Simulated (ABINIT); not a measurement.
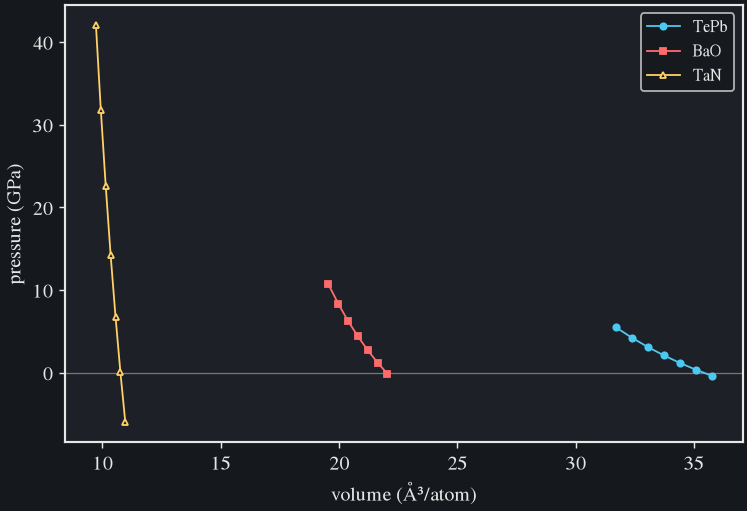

Plotted: pressure against volume, with one curve for each compound, for BaO, TaN and TePb (all in space group Fm-3m (No. 225)).

How it was computed, with ABINIT 10.8.3: plane-wave DFT, no spin polarisation; energies at scaled volumes of the given cell, shape and fractions fixed, counted from the fit's minimum, third-order Birch-Murnaghan fit. Level: PBE.

occupations Fermi–Dirac; smearing width 0.05 eV; potentials JTH PAW PBE v2.0.

Settings that differ: TePb: wave cutoff 599 eV, k mesh 7×7×7; BaO: wave cutoff 626 eV, k mesh 8×8×8; TaN: wave cutoff 707 eV, k mesh 10×10×10.

**Order the curves by fitted equilibrium volume, smallest first.**

TaN 10.768, BaO 22.039, TePb 35.416 Å³/atom.

**Order the curves by fitted bulk modulus, smallest first.**

TePb 38.7, BaO 67.2, TaN 331.5 GPa.

**For TePb: what does the pressure do across the range?**

It falls from 5.49 GPa at volume 31.71 Å³/atom to −0.36 GPa at 35.75 Å³/atom, and changes sign near 35.43 Å³/atom.

**For BaO: what does the pressure do across the range?**

It falls from 10.71 GPa at volume 19.55 Å³/atom to −0.11 GPa at 22.04 Å³/atom, and changes sign near 22.01 Å³/atom.

**For TaN: how does the pressure vary with volume?**

It falls from 42.06 GPa at volume 9.73 Å³/atom to −5.98 GPa at 10.97 Å³/atom, and changes sign near 10.76 Å³/atom.

Note: the fit and the printed pressures may not fully agree, or the minimum may lie near the end of the range (BaO); jth ba apart from other sets (BaO); pressures at fixed basis lie under the slope of the energies; spin-orbit coupling left out, heavy elements (TePb).

Run times: 3 timed runs behind this (PBE equation of state; inputs of 2 atoms) took 1.9 to 2.1 min of wall time each, on one thread of Arm Neoverse V1 or Arm Neoverse V2. Launch command: `abinit run.abi > log 2>&1`. The hosts were shared with other jobs, which can slow a run.
